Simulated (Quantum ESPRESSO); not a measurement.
## A series of single points on CoPdO₂

System: CoPdO₂ (R-3m, 4 atoms in the cell).
Method: Kohn-Sham DFT of a periodic cell, PBE, SSSP 1.3 efficiency PBE, spin-polarised (Quantum ESPRESSO 7.5).

The 5 runs differ only in the geometry, by an even scaling of the cell at fixed fractional positions. The structure derives from a Materials Project entry.

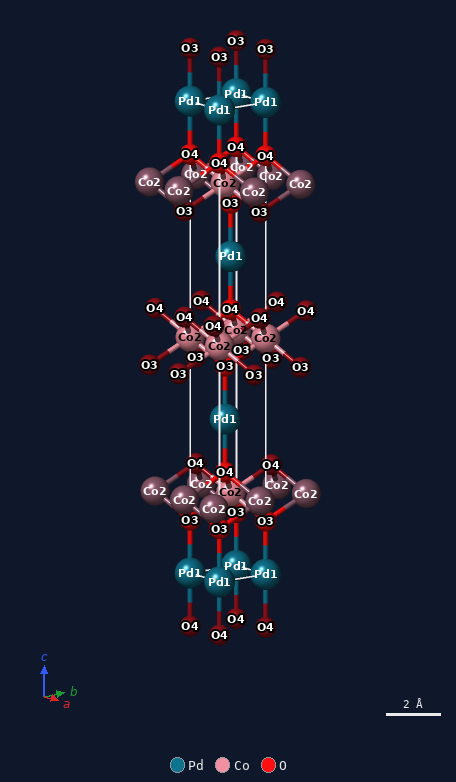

Figure 1. The structure of run 3 (ball-and-stick view of the cell 3 times as large as that of the calculation, set on its symmetry axes, seen slightly off an axis; neighbours outside the cell are drawn fainter; atoms are numbered from 1 in the order of the input). An atom can appear more than once, as a periodic image.

**Input of run 3**
```
&CONTROL
  calculation = 'scf'
  prefix = 'pwscf'
  outdir = './tmp'
  pseudo_dir = './pseudo'
  tprnfor = .true.
  tstress = .true.
  disk_io = 'nowf'
/
&SYSTEM
  ibrav = 0
  nat = 4
  ntyp = 3
  ecutwfc = 60
  ecutrho = 440
  nbnd = 36
  occupations = 'smearing'
  smearing = 'fd'
  degauss = 0.00367493
  nspin = 2
  starting_magnetization(1) = 0
  starting_magnetization(2) = 0.1176
  starting_magnetization(3) = 0
/
&ELECTRONS
  conv_thr = 8d-10
  electron_maxstep = 120
  mixing_beta = 0.3
/
ATOMIC_SPECIES
Pd   106.4200 Pd_ONCV_PBE-1.0.oncvpsp.upf
Co    58.9332 Co_pbe_v1.2.uspp.F.UPF
O     15.9990 O.pbe-n-kjpaw_psl.0.1.UPF
CELL_PARAMETERS angstrom
   1.4220809608    0.8210388255    5.9177853274
  -1.4220809608    0.8210388255    5.9177853274
   0.0000000000   -1.6420776510    5.9177853274
ATOMIC_POSITIONS crystal
Pd     0.0000000000    0.0000000000    0.0000000000
Co     0.5000000000    0.5000000000    0.5000000000
O      0.1124760000    0.1124760000    0.1124760000
O      0.8875240000    0.8875240000    0.8875240000
K_POINTS automatic
11 11 11 0 0 0
```

Command:
```bash
OMP_NUM_THREADS=1 mpirun -n 2 pw.x -nk 2 -in pw.in > pw.out
```

Lattice vectors (Å) and fractional positions of run 3:
```
   1.422081    0.821039    5.917785
  -1.422081    0.821039    5.917785
   0.000000   -1.642078    5.917785
Pd  0.000000  0.000000  0.000000
Co  0.500000  0.500000  0.500000
O   0.112476  0.112476  0.112476
O   0.887524  0.887524  0.887524
```

Run 2 differs from it as follows:
```diff
-   1.4220809608    0.8210388255    5.9177853274
-  -1.4220809608    0.8210388255    5.9177853274
-   0.0000000000   -1.6420776510    5.9177853274
+   1.4123403745    0.8154150954    5.8772512790
+  -1.4123403745    0.8154150954    5.8772512790
+   0.0000000000   -1.6308301908    5.8772512790
```

**Results, with one run withheld**

| run | volume per atom (Å³) | free energy per atom, from the lowest run given (meV) | pressure (GPa) |
| --- | --- | --- | --- |
| 1 | 9.941 | 23.89 | 13.58 |
| 2 | 10.153 | ? | ? |
| 3 | 10.364 | 1.53 | 3.04 |
| 4 | 10.576 | 0.00 | −1.37 |
| 5 | 10.787 | 3.98 | −5.27 |

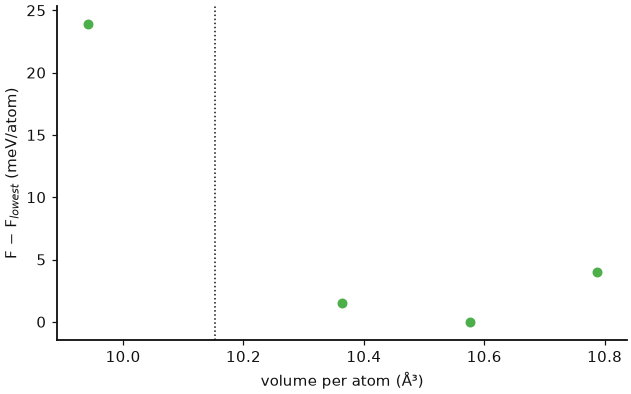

Figure 2. Free energy per atom of the runs given; the dotted line marks run 2.

What should run 2 give?

A quadratic polynomial in V^(−2/3) (the Birch–Murnaghan form), fitted to the 4 runs given, misses them by at most 0.02 meV per atom. With x = V^(−2/3) − 0.20976 Å⁻², it reads F = 0.71291 + 1145.3 x + 3.6739e+05 x² (meV per atom). At run 2 it gives 9.27 meV per atom, and the run itself gives 9.22. The slope of the fit gives a pressure −dF/dV of 8.36 GPa there, and the run prints 8.00 GPa. The two needn't agree exactly: the fit is approximate, and the printed stress carries an error of its own. The fit has its minimum at 10.526 Å³ per atom, where V d²F/dV² gives 215 GPa. Cell shape and fractional positions are held, so this is the stiffness under even scaling; the relaxed bulk modulus wasn't computed.

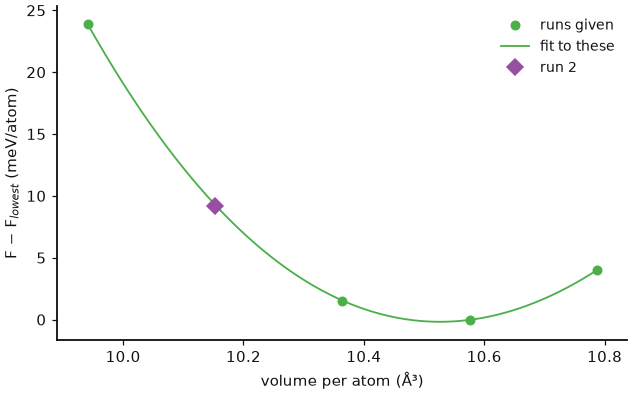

Figure 3. The fit and the withheld run.

**Some lines of the output (run 2)**
```
[...]
     total energy              =    -634.98884481 Ry
     total energy              =    -634.98927400 Ry
     total energy              =    -634.98929891 Ry
     total energy              =    -634.98931882 Ry
     total energy              =    -634.98932322 Ry
     total energy              =    -634.98932372 Ry
     total energy              =    -634.98932390 Ry
     total energy              =    -634.98932393 Ry
     total energy              =    -634.98932394 Ry
     the Fermi energy is    15.0494 ev
!    total energy              =    -634.98932394 Ry
     The total energy is F=E-TS. E is the sum of the following terms:
     Computing stress (Cartesian axis) and pressure
          total   stress  (Ry/bohr**3)                   (kbar)     P=       80.05
```

Run times: 5 timed runs behind this (PBE single point; inputs of 4 atoms) took 17 to 18 min of wall time each (median 17 min), on 2 MPI ranks of Arm Neoverse V1. The hosts were shared with other jobs, which can slow a run.
